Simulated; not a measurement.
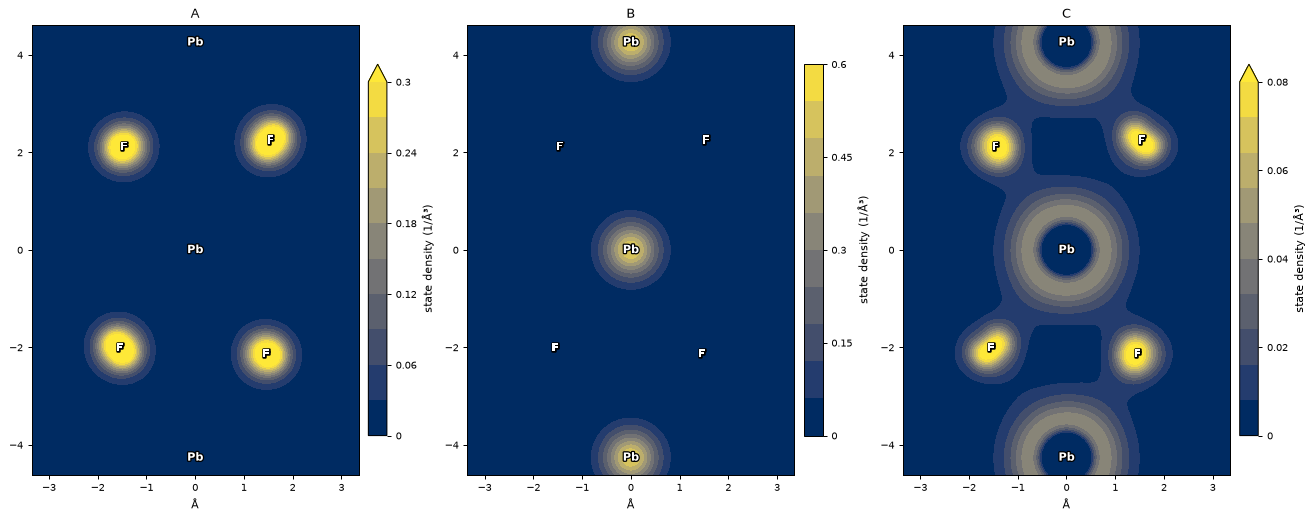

PbF2: densities of the states in three energy windows, on the (101) plane of the conventional cell.

Space group Aea2; the calculation finds a residual pressure of about −4 GPa at this fixed cell. Spin-orbit coupling, left out here, splits and shifts the levels of such heavy elements, by tenths of an eV up to several eV. The cell comes from a database of computed structures, not from a measurement.

All numbers below come from DFT PBEsol, scalar-relativistic, plane waves, PAW.

The plotted fields are those of the smooth pseudo-waves, so they aren't physical inside the PAW spheres.

Match the panels to the energy ranges (zero at the valence-band maximum): −14.39 to −14.12 eV, −6.3 to −4.7 eV and −2.3 to −1.1 eV.

Answer. Panel A: −2.3 to −1.1 eV, the middle third of the upper valence band, mainly F 2p (over 95 %).
Panel B: −14.39 to −14.12 eV, a separate group of bands (semicore or deep states), mainly Pb 5d (over 95 %).
Panel C: −6.3 to −4.7 eV, a separate group of bands, mainly Pb 6s (70 %) and F 2p (30 %).
The characters are Löwdin shares on a minimal set of atomic orbitals.

Run time: 13 s on 2 threads of Arm Neoverse N1, with other jobs on the host, peak memory 0.39 GiB.
